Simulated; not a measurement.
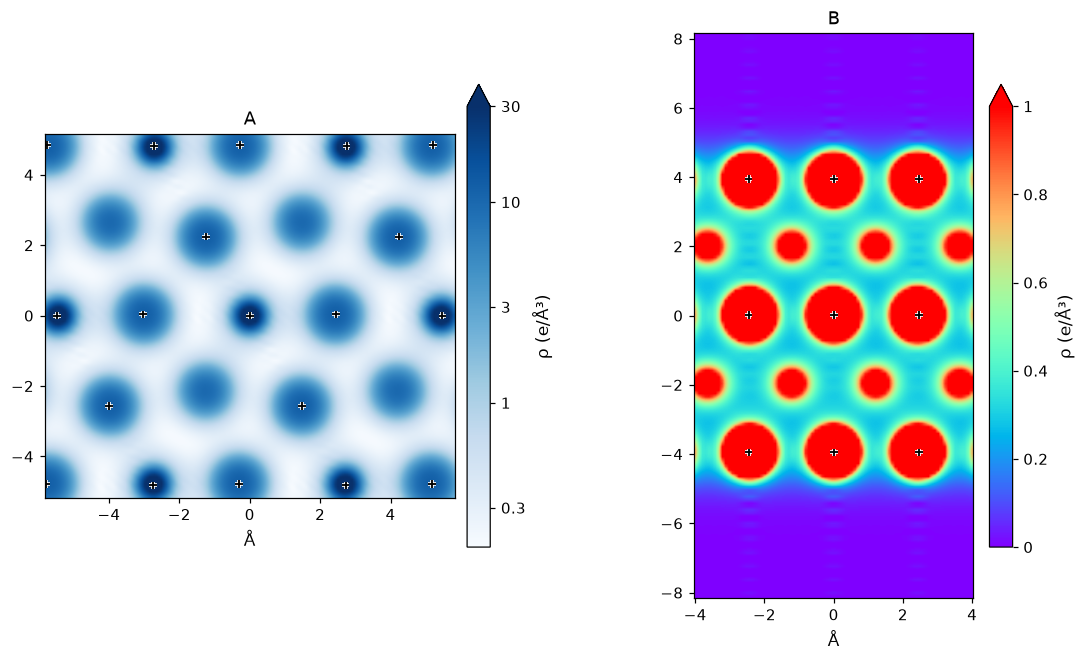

The valence charge density (pseudo) of 2 systems, each on a plane through atoms (crosses mark nuclei in the plane).

Computed with DFT PBEsol, scalar-relativistic, plane waves, PAW.

System 1: Co (slab), the (100) plane of the calculation cell, a cut from vacuum to vacuum. Relaxed with some atoms or directions held in place (force components of up to 0.3 eV/Å remain); spin-polarised.

```xyz
5
Lattice="2.4564 0.0000 0.0000 -1.2282 2.1273 0.0000 0.0000 0.0000 24.9388" Properties=species:S:1:pos:R:3 pbc="T T T"
Co    1.2282    0.7091    8.4999
Co    0.0000    1.4182   10.4848
Co    1.2282    0.7091   12.4754
Co    0.0000    1.4182   14.4772
Co    1.2282    0.7091   16.4043
```

System 2: GePt₃, the (11̄0) plane of the conventional cell. Space group C2/m; a cell that goes back to a database of computed crystals (as listed there, or changed since), not necessarily the ambient phase.

```yaml
crystal:
  lattice:
    - [7.83336, 0.00000, 0.10192]
    - [0.00000, 7.82460, 0.00000]
    - [-3.85667, 0.00000, 3.88498]
  atoms:
    - { symbol: Ge, position: [0.26990, 0.00000, 0.49802] }
    - { symbol: Ge, position: [0.76990, 0.50000, 0.49802] }
    - { symbol: Ge, position: [0.23010, 0.50000, 0.50198] }
    - { symbol: Ge, position: [0.73010, 0.00000, 0.50198] }
    - { symbol: Pt, position: [0.00000, 0.73474, 0.50000] }
    - { symbol: Pt, position: [0.50000, 0.23474, 0.50000] }
    - { symbol: Pt, position: [0.00000, 0.26526, 0.50000] }
    - { symbol: Pt, position: [0.50000, 0.76526, 0.50000] }
    - { symbol: Pt, position: [0.22010, 0.50000, 0.04515] }
    - { symbol: Pt, position: [0.72010, 0.00000, 0.04515] }
    - { symbol: Pt, position: [0.27990, 0.00000, 0.95485] }
    - { symbol: Pt, position: [0.77990, 0.50000, 0.95485] }
    - { symbol: Pt, position: [0.00000, 0.19876, 0.00000] }
    - { symbol: Pt, position: [0.50000, 0.69876, 0.00000] }
    - { symbol: Pt, position: [0.00000, 0.80124, 0.00000] }
    - { symbol: Pt, position: [0.50000, 0.30124, 0.00000] }
```

> Match each panel to its system.

Panel A is system 2, GePt₃: the plane holds Ge and Pt. Ge–Pt (2.45 Å): ρ at the midpoint is about 0.58 e/Å³. Panel B is system 1, Co: the plane holds Co. Co–Co (2.46 Å): ρ is about 0.38 e/Å³ halfway.

Timing: one of the runs behind this, the PBEsol relaxation (5 atoms in its input), took 2 min of wall time on 2 threads of Intel Xeon at 2.7 GHz, with a peak memory of 0.57 GiB. The command was `dft run input.yaml --threads 2 --pin off --max-ram 5120MiB --backend cpu --events-out ev --progress --plain --runs-dir out`. The host was shared, and the program was a development build.
